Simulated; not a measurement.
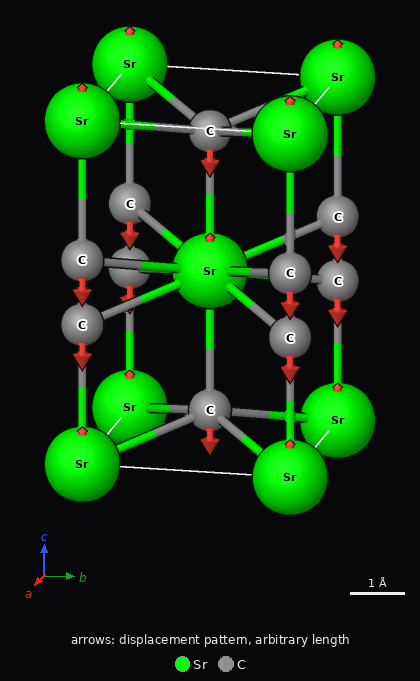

Normal modes of crystalline SrC₂, space group I4/mmm (No. 139), at the zone centre. The optical levels lie at 207 (×2), 245 (×2), 254, 1892 cm⁻¹. One mode is drawn. The red arrows are the displacements of the atoms (eigenvector over the root of the mass), of arbitrary overall length and sign. A ball-and-stick model of the conventional cell (2 times the calculation's cell), seen slightly off an axis. Lengths and directions refer to the drawn axes.

Theory: DFT LDA, scalar-relativistic, plane waves, PAW. Set-up: plane-wave cutoff 420 eV; k-point mesh 10 × 10 × 10; occupations fixed; no spin polarisation.

Frequencies are those without the non-analytic (LO–TO) term.

**Which of these frequencies is the drawn mode's?**

The level at 254 cm⁻¹. This is the A₂u mode, optical level 3 of 4, counted from below, infrared-active by symmetry. The C sublattice moves against the Sr sublattice, along c; the kinetic energy is shared as C 78 %, Sr 22 %. Its infrared intensity is 5.7 (D/Å)²/amu.

Run time: a run of the LDA phonon calculation behind this needed 4.9 min of wall time on one thread of Arm Neoverse N1, with a peak memory of 0.92 GiB. The host was shared, so the time is rough. The program was a development build.
